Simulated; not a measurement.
# SrMn2P2 (P-3m1): reference runs, part 2 of 2

The steps go on from the part before.

## Step 3: Single point, PBE, collinear spin, ferromagnetic start (atoms moved at random, drawn with an rms of 0.05 Å)

Contents of input.yaml:

```yaml
crystal:
  lattice:
    - [3.8517263772, 0.0, 0.0]
    - [-1.9258631886, 3.3356928911, 0.0]
    - [0.0, 0.0, 7.125747]
  atoms:
    - { symbol: Sr, position: [2.8e-05, -0.011726, -0.001726] }
    - { symbol: Mn, position: [0.34671, 0.681877, 0.607667], spin: 4.0 }
    - { symbol: Mn, position: [0.676135, 0.332777, 0.391864], spin: 4.0 }
    - { symbol: P, position: [0.332024, 0.675293, 0.295164] }
    - { symbol: P, position: [0.663765, 0.341735, 0.703507] }
hamiltonian:
  xc: pbe
  pseudopotentials: { kind: paw }
magnetization:
  spin_polarized: true
kpoints:
  mp_grid: { grid: [8, 8, 4] }
scf:
  occupations: { method: fermi_dirac, width: 0.05 }
output:
  forces: true
  stress: true
  eigenvalues: true
  write_density: true
  write_potential: true
  elf: true
  volumetric_format: npy
```

Potentials or basis: built-in PAW.

Launch:

```console
dft run input.yaml --threads 2 --pin off --max-ram 5120MiB --backend cpu --events-out ev --progress --plain --runs-dir out
```

Output:

```text
Warning: RAYON_NUM_THREADS=2 ignored (pool sized by the plan → 2); use --threads N
Engine: dft, aarch64-unknown-linux-gnu
Pseudopotentials: kind: paw
Pseudopotential: Sr, paw, valence charge 10, recommended cutoff 420 eV (normal), Sr.paw
Pseudopotential: Mn, paw, valence charge 15, recommended cutoff 420 eV (normal), Mn.paw
Pseudopotential: P, paw, valence charge 5, recommended cutoff 420 eV (normal), P.paw
Functional definition: PBE
  parameter kappa = 0.804
  parameter beta = 0.06672455060314922
  exchange = pbe_x(kappa = kappa, mu = beta*pi^2/3)
  correlation = pbe_c(beta = beta)
Crystal: 5 atoms, lattice volume = 91.553 Å³
Basis set: ecut = 420 eV, 1811 PW (Γ), exchange–correlation on 54×54×96 points (8 copies of the dense FFT grid, shifted against one another)
Bands: 35, of which v1, the nominal top of the filled ones, is band 25 counted from 1 (24 counted from 0)
Symmetry: 1 space group operations
Space group: P1 (ITA 1), of the structure as read, at distance tolerance 4.5e-5 Å
[... 52 lines left out ...]
  E_xc         = -527.405011
  E_vxc        = -579.638856  (∫ρ·V_xc dr)
  E_paw        = -6434.089640  (= ΣΔE_a)
  E_vpaw       = -654.391711  (= ΣTr[D̂ρ^β])
  E_aug_tail   = -0.000014  (compensation charges beyond the density's cutoff)
  E_ewald      = -3835.846784
  E_smearing   = -0.029778  (= −TS)
  E_closure    = -0.000000  (closes the sum)
  Σ components = -12856.412442   (vs F -12856.412442, Δ=0.00e0)
--- Forces (eV/Å), atoms counted from 1 ---
  atom   1  Sr    -0.12904765     0.24944616     0.04967410
  atom   2  Mn    -0.36756107    -0.29373673     0.45948251
  atom   3  Mn    -0.47895236     0.29706927    -0.53300860
  atom   4  P      0.51645013    -0.29919011    -0.27900195
  atom   5  P      0.45911067     0.04641347     0.30286224
  max |Σ_I F_I| component: 8.29e-6 eV/Å
--- Stress (GPa, compression-positive) ---
       -1.147044       0.128993       0.003057
        0.128993       0.098957       0.229980
        0.003057       0.229980       1.968563
  P = ⅓ Tr σ = 0.3068 GPa (3.068 kbar)
--- Band table (eV; the first three rows and the last of 264) ---
  k-point 0 ↑: bands = ["-69.1332", "-69.1047", "-37.9906", "-37.9866", "-37.9241", "-37.9082", "-37.7790", "-37.7145", "-24.0189", "-6.2221", "-5.9320", "-5.9312", "-0.9100", "0.5321", "6.0341", "6.9448", "7.0054", "7.0455", "7.2787", "7.3219", "9.0559", "9.1835", "9.6351", "10.2028", "10.2044", "12.3072", "12.3451", "12.3601", "13.2432", "13.5156", "13.6135", "14.6309", "15.0877", "15.1119", "15.3140"]
  k-point 1 ↑: bands = ["-69.1332", "-69.1047", "-37.9906", "-37.9866", "-37.9241", "-37.9082", "-37.7790", "-37.7145", "-24.0189", "-6.2272", "-5.9320", "-5.9312", "-0.7742", "0.3488", "6.0805", "6.9290", "6.9817", "7.1476", "7.3075", "7.3508", "9.0879", "9.2146", "9.6345", "10.1709", "10.1728", "11.5805", "12.4024", "12.4269", "13.2209", "13.2449", "14.1256", "14.8897", "15.0840", "15.1117", "15.3657"]
  k-point 2 ↑: bands = ["-69.1332", "-69.1047", "-37.9906", "-37.9866", "-37.9241", "-37.9082", "-37.7790", "-37.7145", "-24.0189", "-6.2322", "-5.9320", "-5.9313", "-0.5770", "0.1060", "6.1204", "6.9079", "6.9591", "7.2771", "7.3320", "7.3767", "9.1210", "9.2462", "9.6369", "10.1382", "10.1408", "11.1290", "12.5486", "12.6136", "12.8347", "12.9254", "14.6383", "14.9531", "15.0730", "15.1528", "15.5510"]
  k-point 131 ↓: bands = ["-66.8957", "-66.8826", "-35.8248", "-35.7989", "-35.7218", "-35.6643", "-35.6134", "-35.5990", "-23.9773", "-6.4362", "-6.0751", "-6.0355", "0.3031", "0.8683", "5.8681", "6.1509", "7.9039", "7.9650", "8.2615", "8.3962", "9.9898", "10.2803", "10.5410", "10.8509", "11.6727", "11.8150", "12.0842", "12.1587", "12.8384", "13.6941", "14.0281", "15.7283", "15.8980", "16.2848", "17.1562"]
```

rho_z.tsv:

```text
# z_ang	rho[e/angstrom^3]	rho_spin[e/angstrom^3]
# format = dft-planar-average/11
# lattice	3.851726377	0.000000000	0.000000000
# lattice	-1.925863189	3.335692891	0.000000000
# lattice	0.000000000	0.000000000	7.125747000
# sites	5
# site	38	0.022690520	-0.039114335	-0.012299039
# site	25	0.022230239	2.274532262	4.330081302
# site	25	1.963404040	1.110041873	2.792323722
# site	15	-0.021656332	2.252570060	2.103263988
# site	15	1.898506302	1.139923010	5.013012895
0.000000	5.047667e-1	1.669377e-3
0.148453	4.983887e-1	1.493826e-3
0.296906	4.688188e-1	1.096489e-3
0.445359	4.032442e-1	6.370983e-4
0.593812	3.146079e-1	2.165120e-4
0.742265	2.335406e-1	-1.759077e-4
[... 40 lines left out ...]
6.828841	4.765369e-1	1.125957e-3
6.977294	5.006879e-1	1.522011e-3
```

v_z.tsv:

```text
# z_ang	v_es[eV]	v_tot_up[eV]	v_tot_dn[eV]
# format = dft-planar-average/11
# xc	pbe
# density_cutoff_ev	1680
# datasets	Sr=:simpson_from_first_knot:soft	Mn=:simpson_from_first_knot:soft	P=:simpson_from_first_knot:soft
# lattice	3.851726377	0.000000000	0.000000000
# lattice	-1.925863189	3.335692891	0.000000000
# lattice	0.000000000	0.000000000	7.125747000
# sites	5
# site	38	0.022690520	-0.039114335	-0.012299039
# site	25	0.022230239	2.274532262	4.330081302
# site	25	1.963404040	1.110041873	2.792323722
# site	15	-0.021656332	2.252570060	2.103263988
# site	15	1.898506302	1.139923010	5.013012895
0.000000	-6.721803e0	-1.728376e1	-1.714561e1
0.148453	-5.550350e0	-1.596813e1	-1.585853e1
0.296906	-2.673433e0	-1.275759e1	-1.269939e1
0.445359	1.119989e0	-8.540436e0	-8.525278e0
0.593812	4.828272e0	-4.415965e0	-4.430491e0
0.742265	7.653091e0	-1.233552e0	-1.271829e0
[... 40 lines left out ...]
6.828841	-3.233755e0	-1.339454e1	-1.333595e1
6.977294	-5.874483e0	-1.633568e1	-1.622521e1
```

Run time: 73 s. Hardware: 2 threads of Arm Neoverse V2, shared host; peak memory 0.77 GiB.

Results:

* Free energy: -12856.4124 eV
* Pressure: 0.3 GPa
* Largest force: 0.776 eV/Å
* Band gap on the k mesh: none (metal or under the smearing width)
* Net moment: 4.04 μB per cell
* Absolute moment: 4.60 μB per cell
* Site moments: Sr +0.00; Mn +1.91, +1.92; P -0.08 μB

Forces in eV/Å, atoms in the order of the input:
```
Sr  -0.129  0.249  0.050
Mn  -0.368 -0.294  0.459
Mn  -0.479  0.297 -0.533
P    0.516 -0.299 -0.279
P    0.459  0.046  0.303
```

Levels at points of the mesh, in eV from the Fermi level:
Spin up:
```tsv
k point	band 24	band 25	band 26	band 27	band 28	band 29	band 30	band 31	band 32	band 33
(0.00, 0.00, 0.00)	-0.75	-0.75	1.36	1.39	1.41	2.29	2.57	2.66	3.68	4.14
(0.00, 0.00, -0.50)	-0.81	-0.81	0.18	1.60	1.66	1.88	1.98	3.69	4.00	4.12
(0.00, -0.50, 0.00)	-1.37	-0.90	-0.89	-0.82	-0.67	0.15	1.51	2.94	4.66	4.86
(0.00, -0.50, -0.50)	-1.62	-1.04	-0.94	-0.83	-0.44	0.83	1.89	2.09	4.18	4.60
(-0.50, 0.00, 0.00)	-1.35	-0.91	-0.83	-0.75	-0.60	0.09	1.56	3.00	4.64	4.86
(-0.50, 0.00, -0.50)	-1.60	-0.98	-0.85	-0.80	-0.47	0.90	1.87	2.14	4.17	4.55
(-0.50, -0.50, 0.00)	-1.34	-0.91	-0.79	-0.70	-0.65	0.08	1.57	3.03	4.67	4.87
(-0.50, -0.50, -0.50)	-1.59	-0.95	-0.84	-0.79	-0.48	0.93	1.95	2.05	4.18	4.54
```
Spin down:
```
              k point  band 19  band 20  band 21  band 22  band 23  band 24  band 25  band 26  band 27  band 28
   (0.00, 0.00, 0.00)    -2.88    -2.83    -0.65    -0.49     0.55     0.91     0.93     1.62     2.54     2.55
  (0.00, 0.00, -0.50)    -2.78    -2.73    -0.52    -0.35     0.69     0.74     0.79     0.89     2.21     2.28
  (0.00, -0.50, 0.00)    -2.65    -2.37    -1.10    -0.76    -0.37     0.32     0.36     0.67     1.02     1.10
 (0.00, -0.50, -0.50)    -2.58    -2.54    -0.87    -0.68    -0.43    -0.15     0.58     0.76     1.06     1.20
  (-0.50, 0.00, 0.00)    -2.63    -2.39    -1.11    -0.84    -0.31     0.35     0.37     0.78     1.07     1.14
 (-0.50, 0.00, -0.50)    -2.69    -2.53    -0.94    -0.66    -0.42    -0.11     0.69     0.85     1.11     1.20
 (-0.50, -0.50, 0.00)    -2.62    -2.39    -1.11    -0.86    -0.30     0.34     0.38     0.81     1.10     1.13
(-0.50, -0.50, -0.50)    -2.69    -2.55    -0.96    -0.67    -0.41    -0.10     0.72     0.86     1.13     1.21
```

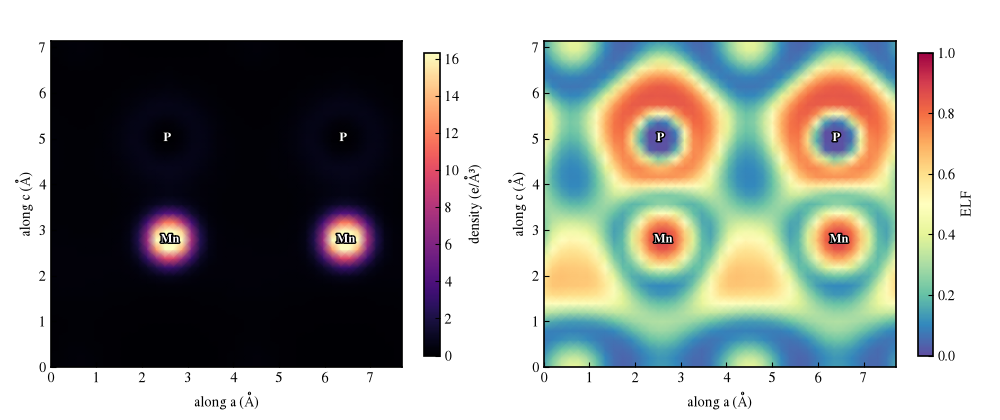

Density (left) and ELF (right) in the ac plane at y = 0.333 (fractional), which holds Mn and P. Only atoms in the plane are labelled; the density scale stops at 16.31 e/Å³. Both are smooth pseudo-fields of the valence electrons: close to the nuclei they are not physical.

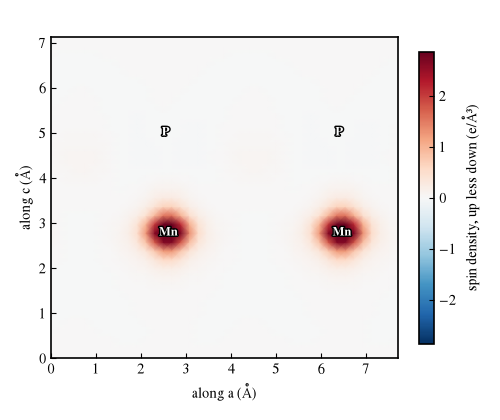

Spin density in the ac plane at y = 0.333 (fractional), which holds Mn and P.

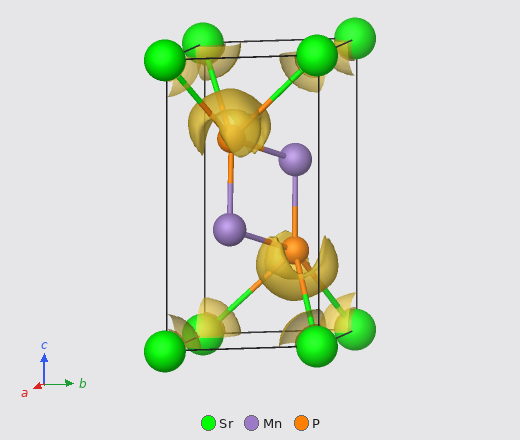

Surface of ELF = 0.80, just under the lower of the main maxima, in one cell; it is cut at the cell's faces.

ELF peaks at 0.86 beside P, off the lines to its neighbours, 0.9 Å from P.

Caveat: only a ferromagnetic start was run, and an antiferromagnetic order may lie lower in energy.

## Step 4: How close it comes

Step 2. Against the measured gap of SrMn2P2, 0.124 eV (from transport; “First-order transitions at the Neel temperatures of trigonal SrMn2P2 and CaMn2P2 single crystals containing corrugated-honeycomb Mn sublattices”, 2021, arxiv:2105.02394), the calculated 0.00 eV is off by -0.12 eV. Spin-orbit coupling on Sr is left out. The value is that of PBE on a finite k mesh, which can miss the band edges, without temperature or zero-point motion. Semilocal functionals fall short of measured gaps as a rule. The run's magnetic order (collinear spin, ferromagnetic start) needn't be the measured crystal's. The cell is a database's relaxed one, not the measured one, which moves gaps too.
